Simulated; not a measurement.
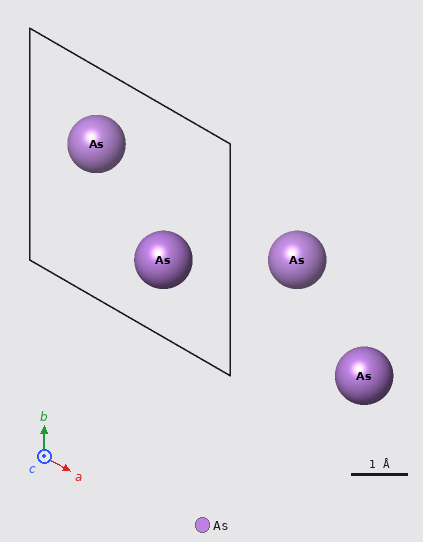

*The input geometry (ball-and-stick view of the cell of the calculation, repeated 2 × 1 × 1, along the c axis).*

Single-point calculation of As

The run: single-point calculation of As (P6₃/mmc, 2 atoms in the cell). Method and program: DFT PBEsol, scalar-relativistic, plane waves, PAW, no spin polarisation.

The structure was made by swapping elements on the sites of another compound; it need not be a known phase. It belongs to a series of runs on one base structure; here: Bi replaced by As, lengths x 0.882, a random strain, with a shift of the atoms where the space group lets them move.

**Input**
```yaml
crystal:
  lattice:
    - [4.19565578, 0.0, 0.0]
    - [-2.09782789, 3.6335444911, 0.0]
    - [0.0, 0.0, 10.9342165552]
  atoms:
    - { symbol: As, position: [0.3333333333, 0.6666666667, 0.25] }
    - { symbol: As, position: [0.6666666667, 0.3333333333, 0.75] }
basis:
  ecutwfc: 420
kpoints:
  mp_grid: { grid: [12, 12, 4] }
hamiltonian:
  xc: pbesol
scf:
  occupations: { method: gaussian, width: 0.1 }
output:
  forces: true
  stress: true
  eigenvalues: true
```

Launched with:
```bash
dft run input.yaml --threads 1 --pin off --max-ram 1331MiB --backend cpu --events-out ev --progress --plain --runs-dir out
```

**The program's output**
```
Engine: dft, x86_64-unknown-linux-gnu
Pseudopotentials: kind: paw
Pseudopotential: As, paw, valence charge 15, recommended cutoff 420 eV (normal), As.paw
Functional definition: PBEsol
  exchange = pbesol_x
  correlation = pbesol_c
Crystal: 2 atoms, lattice volume = 166.693 Å³
Basis set: ecut = 420 eV, 3187 PW (Γ), exchange–correlation on 60×60×150 points (8 copies of the dense FFT grid, shifted against one another)
Bands: 19, of which v1, the nominal top of the filled ones, is band 15 counted from 1 (14 counted from 0)
Symmetry: 24 space group operations
Space group: P63/mmc (ITA 194), of the structure as read, at distance tolerance 5.5e-5 Å
k-points: 57 of 576
Non-local potential: As, projectors of the file, l = 0: 2, l = 1: 2, l = 2: 3, l = 3: 1
PAW form: soft (Blöchl's): semilocal exchange-correlation on the pseudo side does not see the compensation charge
PAW frozen core: As, regenerated for the run's functional, and the local potential with it (the file was generated under x = pbe(κ = 0.804, μ = 0.2195149727645171), c = pbe(β = 0.06672455060314922))
PAW one-centre angular grid: As, 590 points (default); XC on 64 Gauss nodes
Initial density: superposition of atomic densities (neutral atoms: chi_scale 0, normalization atom), corrected by the library's trained network
Initial wavefunctions: pseudopotential atomic-orbital guess
Functional: x = pbesol(κ = 0.804, μ = 0.12345679012345678), c = pbesol(β = 0.046)
SCF iter   1: F=—  HF=-9618.723189 eV  |F-HF|=—  |Δ(HF+E_count)|=         —  Δρ=7.26e-4  dr2=1.02e-3  ethr=1.77e-3  ⟨swp⟩=5.6  Hψ=4693  notcnv=0
preconditioner: auto → LDOS  [metal: Δε(μ)=0.013 eV  Ē_g=5.877 eV  σ=0.100 eV  W_gap=0.07  n_scr=24 (ndim 8)  ℏωp=9.1 eV  f_vac=0.369  D(μ)=10.47/eV (n_scr^D=106)  β→1.0]
SCF iter   2: F=—  HF=-9618.724686 eV  |F-HF|=—  |Δ(HF+E_count)|=   1.50e-3  Δρ=4.56e-4  dr2=4.81e-4  ethr=3.41e-6  ⟨swp⟩=2.0  Hψ=2592  notcnv=0  defer=6
SCF iter   3: F=—  HF=-9618.724652 eV  |F-HF|=—  |Δ(HF+E_count)|=   3.45e-5  Δρ=2.01e-4  dr2=1.18e-4  ethr=1.60e-6  ⟨swp⟩=2.0  Hψ=1921  notcnv=0  defer=6
SCF iter   4: F=—  HF=-9618.724645 eV  |F-HF|=—  |Δ(HF+E_count)|=   6.28e-6  Δρ=9.93e-5  dr2=2.46e-5  ethr=3.95e-7  ⟨swp⟩=3.0  Hψ=2013  notcnv=0  defer=6
SCF iter   5: F=—  HF=-9618.724613 eV  |F-HF|=—  |Δ(HF+E_count)|=   3.28e-5  Δρ=3.30e-5  dr2=3.77e-6  ethr=8.18e-8  ⟨swp⟩=2.0  Hψ=1335  notcnv=0  defer=6
SCF iter   6: F=—  HF=-9618.724611 eV  |F-HF|=—  |Δ(HF+E_count)|=   1.30e-6  Δρ=9.58e-6  dr2=4.69e-7  ethr=1.26e-8  ⟨swp⟩=2.0  Hψ=1948  notcnv=0  defer=6
SCF iter   7: F=-9618.724611 eV  HF=-9618.724611 eV  |F-HF|=7.29e-9  |Δ(HF+E_count)|=   3.73e-8  Δρ=3.94e-6  dr2=1.47e-8  ethr=3.33e-10  ⟨swp⟩=3.5  Hψ=3979  notcnv=0
SCF 1 converged in 7 iterations: F = -9618.724611 eV  dr2 = 1.47e-8
  greatest PAW one-centre occupation: 0.999 electrons in one spin orbital (limit 2), on the As atom at site 1 (counted from 0), in its partial waves of l = 2
```

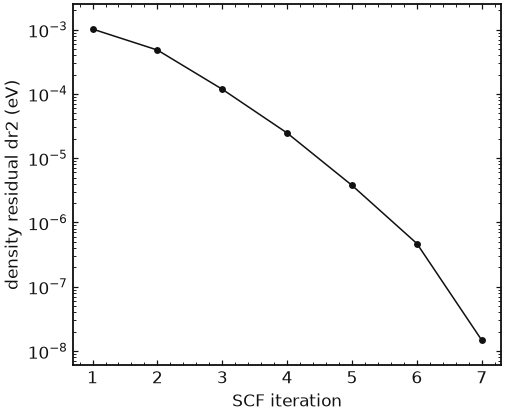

*Convergence of the self-consistent field: density residual dr2 against the SCF iteration.*

The residual falls at every step.

```
SCF converged after 7 iterations
Free energy (F): -9618.724611 eV
Harris-Foulkes:  -9618.724611 eV  (|F-HF|=7.29e-9)
Internal energy: -9618.672224 eV  (E = F + TS)
E sigma→0 (E₀):  -9618.698418 eV
Entropy (-TS):   -0.052387 eV (-26.194 meV/atom)
Fermi energy:    -1.442915 eV
--- Per-component energies (eV) ---
  E_band       = -802.795249
  E_kinetic    = 193.683171
  E_local      = -5436.256393  (includes V_loc(G=0)·N_el)
  E_nonlocal   = -1338.688537
  E_hartree    = 2728.248665
  E_xc         = -147.245105
  E_vxc        = -144.751418  (∫ρ·V_xc dr)
  E_paw        = -3583.063174  (= ΣΔE_a)
  E_vpaw       = 466.715341  (= ΣTr[D̂ρ^β])
  E_aug_tail   = 0.000014  (compensation charges beyond the density's cutoff)
  E_ewald      = -2037.283723
  E_core_change = 1.932857  (= ΣΔE_core)
  E_smearing   = -0.052387  (= −TS)
  E_closure    = 0.000000  (closes the sum)
  Σ components = -9618.724611   (vs F -9618.724611, Δ=0.00e0)
--- Forces (eV/Å), atoms counted from 1 ---
  atom   1  As     0.00000000     0.00000000     0.00000000
  atom   2  As    -0.00000000    -0.00000000     0.00000000
  max |Σ_I F_I| component: 2.26e-21 eV/Å
--- Stress (GPa, compression-positive) ---
       -5.990662       0.000000       0.000000
        0.000000      -5.990662       0.000000
        0.000000       0.000000      -0.330311
  P = ⅓ Tr σ = -4.1039 GPa (-41.039 kbar)
--- Band table (eV; the first three rows and the last of 57) ---
  k-point 0: bands = ["-37.3708", "-37.3708", "-37.3708", "-37.3708", "-37.3400", "-37.3400", "-37.3399", "-37.3399", "-37.3295", "-37.3295", "-11.2292", "-11.2137", "-2.1814", "-1.7478", "-0.3357", "-0.3357", "-0.3278", "-0.3278", "2.5633"]
  k-point 1: bands = ["-37.3708", "-37.3708", "-37.3708", "-37.3708", "-37.3400", "-37.3400", "-37.3400", "-37.3400", "-37.3295", "-37.3295", "-11.2270", "-11.2160", "-2.1258", "-1.8209", "-0.3345", "-0.3345", "-0.3289", "-0.3289", "2.7647"]
  k-point 2: bands = ["-37.3708", "-37.3708", "-37.3708", "-37.3708", "-37.3400", "-37.3400", "-37.3400", "-37.3400", "-37.3295", "-37.3295", "-11.2215", "-11.2215", "-1.9819", "-1.9819", "-0.3317", "-0.3317", "-0.3317", "-0.3317", "3.2854"]
  k-point 56: bands = ["-37.3705", "-37.3705", "-37.3705", "-37.3705", "-37.3401", "-37.3401", "-37.3401", "-37.3401", "-37.3292", "-37.3292", "-10.7824", "-10.7824", "-2.1237", "-2.1237", "-2.1199", "-2.1199", "-1.2496", "-1.2496", "5.4163"]
```

**Results in brief**

- outcome: converged
- space group (tolerance 0.01 Å): P6₃/mmc (194)
- electrons treated: 30
- free energy: −9618.7246 eV
- Fermi energy: −1.443 eV
- gap on the k-point mesh: none (metallic)
- pressure: −4.10 GPa
- largest force (length of the vector): under 0.001 eV/Å
- hardware: 1 thread of an x86-64 CPU, shared host
- wall time: 16 s
- peak memory: 0.48 GiB
